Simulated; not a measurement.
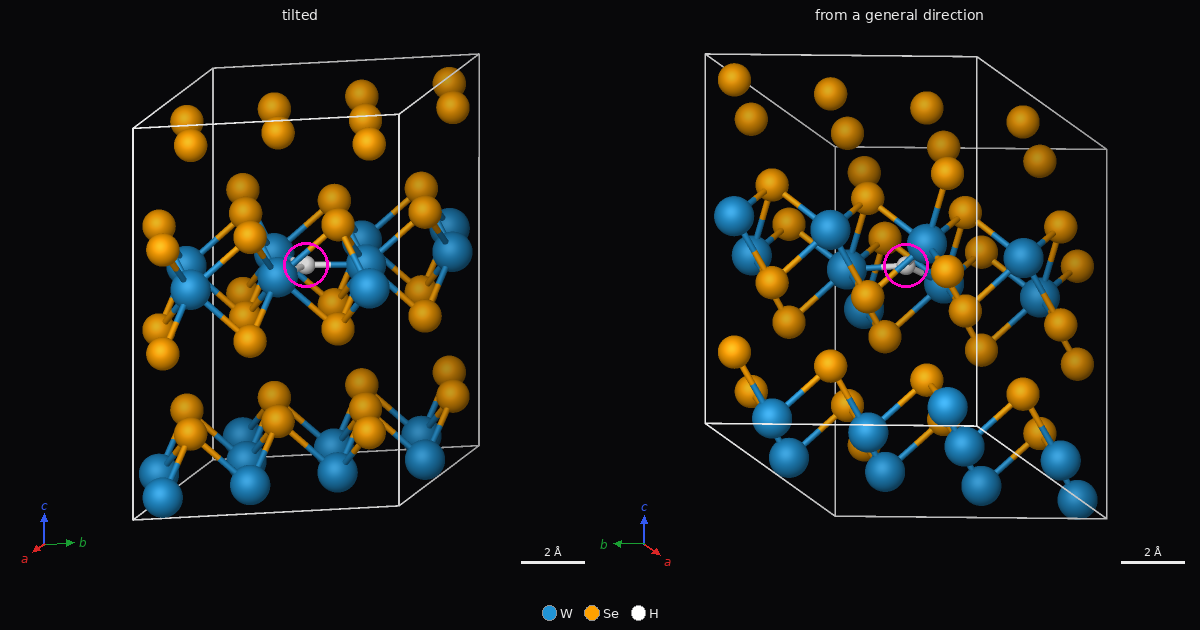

Ball-and-stick representation of a periodic structure, projected slightly off an axis and from a general direction. The supercell is outlined; an atom on or near a face, edge or corner is repeated at each equivalent position. The host is WSe₂, in a cell of 42 sites, and the cell carries a charge of +1. A ring marks the defect's site.

What kind of defect was put in?

Answer. An interstitial hydrogen atom. It is bonded to three W in a trigonal planar arrangement at about 1.9 Å. Some metal-metal contacts may not be counted.

The atoms were relaxed in the host's cell with DFT PBE+D3(BJ), scalar-relativistic, plane waves, PAW.

The PBE+D3(BJ) relaxation behind this (43 atoms in its input) took 92 s (wall time) on 4 threads of Intel Xeon 6975P-C (Granite Rapids), with a peak memory of 5.3 GiB. The machine was shared with other jobs. The program was a development build.
